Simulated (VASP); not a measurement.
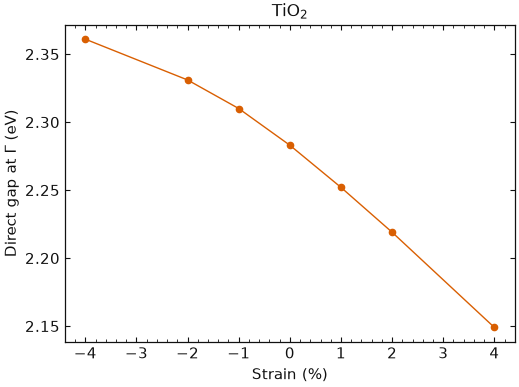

Direct gap at Γ.

System: TiO2, space group C2/m (No. 12), 9 atoms in the primitive cell; unstrained, a = 2.97 Å, b = 4.71 Å, c = 7.24 Å, α = 88.08°, β = 78.18°, γ = 90.00°. The cell is strained along x by the value listed, with the other lengths fixed. The atoms are relaxed in each cell. Level of theory: PBE, VASP PAW PBE potentials, release 64 (Ti_sv, O), no spin polarisation, no spin-orbit coupling, 7×5×3 k mesh, 520 eV cutoff; code VASP 6.6.1.

### How does this gap move from −4 % to +4 %?

Γ falls by 0.21 eV.

The values:
| strain | Γ (eV) | gap on the mesh (eV) |
| --- | --- | --- |
| −4 % | 2.36 | 2.35 |
| −2 % | 2.33 | 2.32 |
| −1 % | 2.31 | 2.30 |
| 0 % | 2.28 | 2.27 |
| +1 % | 2.25 | 2.24 |
| +2 % | 2.22 | 2.20 |
| +4 % | 2.15 | 2.13 |

LDA, GGA and most meta-GGA functionals understate gaps. The cell comes from a database of computed structures, and whether it is the stable form of this composition wasn't checked. A mesh with an odd division misses points of the zone boundary, where a smaller gap can lie.

Timing: 7 timed runs behind this (PBE relaxation; inputs of 9 atoms) needed 6.5 to 11 min of wall time each (median 9.2 min), on one MPI rank of Intel Xeon Platinum 8488C (Sapphire Rapids). Launch command: `mpirun -np 1 vasp_std > vasp.out`. The hosts were shared with other jobs, which can slow a run.
